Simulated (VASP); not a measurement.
## A series of single points on TiClO

System: TiClO (6 atoms in the cell).
Method: Kohn-Sham DFT of a periodic cell, PBEsol, VASP PAW PBE potentials, recommended, no spin polarisation (VASP 6.6.1).

The 7 runs differ only in the geometry, by an even scaling of the cell at fixed fractional positions. The structure derives from an entry of the Crystallography Open Database.

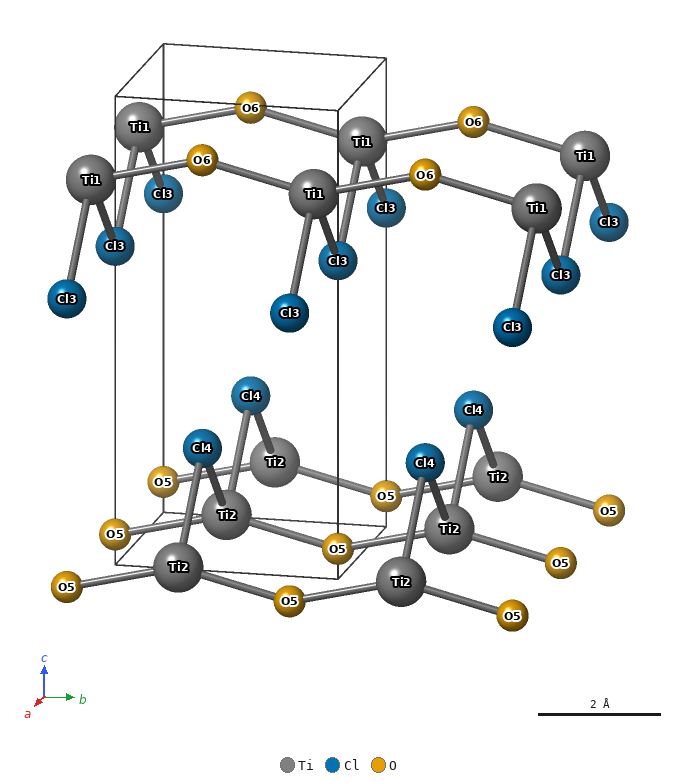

Figure 1. The structure of run 4 (ball-and-stick view of the cell of the calculation, repeated 2 × 2 × 1, seen slightly off an axis; atoms are numbered from 1 in the order of the input).

### INCAR of run 4
```
SYSTEM = TiClO
PREC = Accurate
ENCUT = 520
EDIFF = 1E-7
ISMEAR = -1
SIGMA = 0.05
LREAL = .FALSE.
LASPH = .TRUE.
NELM = 60
ALGO = Normal
ISIF = 2
LWAVE = .FALSE.
LCHARG = .FALSE.
GGA = PS
NBANDS = 34
KPAR = 2
```

### KPOINTS of run 4
```
Automatic mesh
0
G
  8 7 4
  0 0 0
```

### POSCAR of run 4
```
TiClO
1.0
    3.3800000000      0.0000000000      0.0000000000
    0.0000000000      3.7900000000      0.0000000000
    0.0000000000      0.0000000000      8.0300000000
Ti Cl O
2 2 2
Direct
    0.5000000000      0.0000000000      0.8780000000
    0.0000000000      0.5000000000      0.1220000000
    0.0000000000      0.0000000000      0.6800000000
    0.5000000000      0.5000000000      0.3200000000
    0.0000000000      0.0000000000      0.0650000000
    0.5000000000      0.5000000000      0.9350000000
```

Command:
```bash
cat potpaw_PBE.64/Ti_sv/POTCAR potpaw_PBE.64/Cl/POTCAR potpaw_PBE.64/O/POTCAR > POTCAR
mpirun -np 2 vasp_std > vasp.out
```

Run 2 differs from it as follows:
```diff
-    3.3800000000      0.0000000000      0.0000000000
-    0.0000000000      3.7900000000      0.0000000000
-    0.0000000000      0.0000000000      8.0300000000
+    3.3343187245      0.0000000000      0.0000000000
+    0.0000000000      3.7387775047      0.0000000000
+    0.0000000000      0.0000000000      7.9214731827
```

### Results, with one run withheld

| run | volume per atom (Å³) | free energy per atom, from the lowest run given (meV) | pressure (GPa) |
| --- | --- | --- | --- |
| 1 | 16.116 | 14.21 | 5.93 |
| 2 | 16.459 | ? | ? |
| 3 | 16.801 | 0.00 | 0.65 |
| 4 | 17.144 | 0.80 | −1.60 |
| 5 | 17.487 | 6.17 | −3.63 |
| 6 | 17.830 | 15.65 | −5.44 |
| 7 | 18.173 | 28.81 | −7.07 |

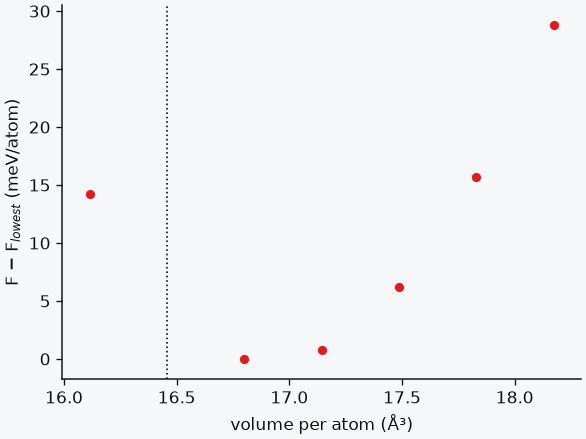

Figure 2. Free energy per atom of the runs given; the dotted line marks run 2.

What should run 2 give?

A cubic polynomial in V^(−2/3) (the Birch–Murnaghan form), fitted to the 6 runs given, misses them by under 0.01 meV per atom. With x = V^(−2/3) − 0.14987 Å⁻², it reads F = 1.8086 − 2198.3 x + 5.7939e+05 x² + 6.058e+05 x³ (meV per atom). At run 2 it gives 4.27 meV per atom, and the run itself gives 4.28. The slope of the fit gives a pressure −dF/dV of 3.27 GPa there, and the run prints 3.15 GPa. The two needn't agree exactly: the fit is approximate, and the printed stress carries an error of its own. The fit has its minimum at 16.914 Å³ per atom, where V d²F/dV² gives 113 GPa. Cell shape and fractional positions are held, so this is the stiffness under even scaling; the relaxed bulk modulus wasn't computed and can be far lower in a crystal of layers, chains or molecules like this one.

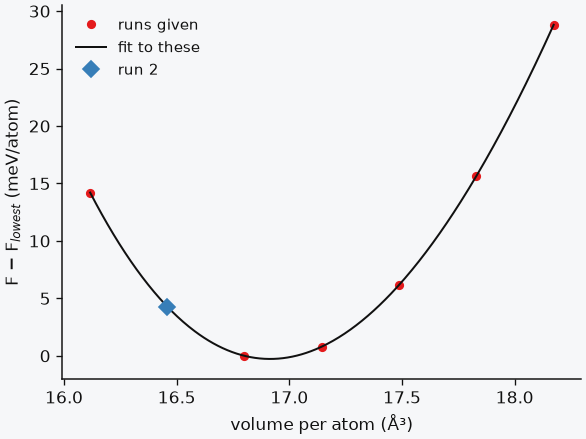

Figure 3. The fit and the withheld run.

### OSZICAR and lines of OUTCAR (run 2)
```
N       E                     dE             d eps       ncg     rms          rms(c)
DAV:   1     0.641775219754E+03    0.64178E+03   -0.24583E+04  4080   0.158E+03
DAV:   2     0.436786777369E+02   -0.59810E+03   -0.56955E+03  4350   0.472E+02
DAV:   3    -0.463801310103E+02   -0.90059E+02   -0.88284E+02  5964   0.172E+02
DAV:   4    -0.529632862838E+02   -0.65832E+01   -0.65452E+01  6462   0.422E+01
DAV:   5    -0.533185455420E+02   -0.35526E+00   -0.35512E+00  5566   0.781E+00    0.240E+01
DAV:   6    -0.450037936046E+02    0.83148E+01   -0.40426E+01  5710   0.569E+01    0.892E+00
DAV:   7    -0.448297363018E+02    0.17406E+00   -0.57551E+00  5244   0.191E+01    0.719E+00
DAV:   8    -0.447813820311E+02    0.48354E-01   -0.13260E+00  4798   0.982E+00    0.206E+00
DAV:   9    -0.447413012450E+02    0.40081E-01   -0.17996E-01  5514   0.404E+00    0.872E-01
DAV:  10    -0.447384833862E+02    0.28179E-02   -0.20683E-02  5688   0.105E+00    0.483E-01
DAV:  11    -0.447378125038E+02    0.67088E-03   -0.32405E-03  5394   0.534E-01    0.167E-01
DAV:  12    -0.447378377283E+02   -0.25224E-04   -0.18137E-03  5354   0.303E-01    0.782E-02
DAV:  13    -0.447378188488E+02    0.18879E-04   -0.13757E-04  4524   0.791E-02    0.695E-02
DAV:  14    -0.447378355183E+02   -0.16670E-04   -0.20154E-05  5366   0.356E-02    0.477E-02
DAV:  15    -0.447378404127E+02   -0.48944E-05   -0.70708E-05  4658   0.605E-02    0.954E-03
DAV:  16    -0.447378410440E+02   -0.63124E-06   -0.12184E-05  4982   0.185E-02    0.134E-02
DAV:  17    -0.447378410080E+02    0.35963E-07   -0.10114E-06  4670   0.984E-03    0.561E-03
DAV:  18    -0.447378410172E+02   -0.91559E-08   -0.14504E-07  3010   0.241E-03
   1 F= -.44737841E+02 E0= -.44713390E+02  d E =-.489018E-01
[... from OUTCAR:]
  free energy    TOTEN  =       -44.73784102 eV
  energy without entropy =      -44.68893924  energy(sigma->0) =      -44.71339013
 E-fermi :   5.8971     XC(G=0):  -9.9343     alpha+bet :-11.0183
  free  energy   TOTEN  =       -44.7378410172 eV
  energy  without entropy=      -44.6889392423  energy(sigma->0) =      -44.71339013
```

Wall times with 6 atoms in the input: PBEsol equation of state (6 runs), 90 s to 2.1 min each; PBEsol single point, 2 min. They ran on 2 MPI ranks of Intel Xeon Platinum 8488C (Sapphire Rapids). Each time covers all that its run computed. The hosts were shared with other jobs.
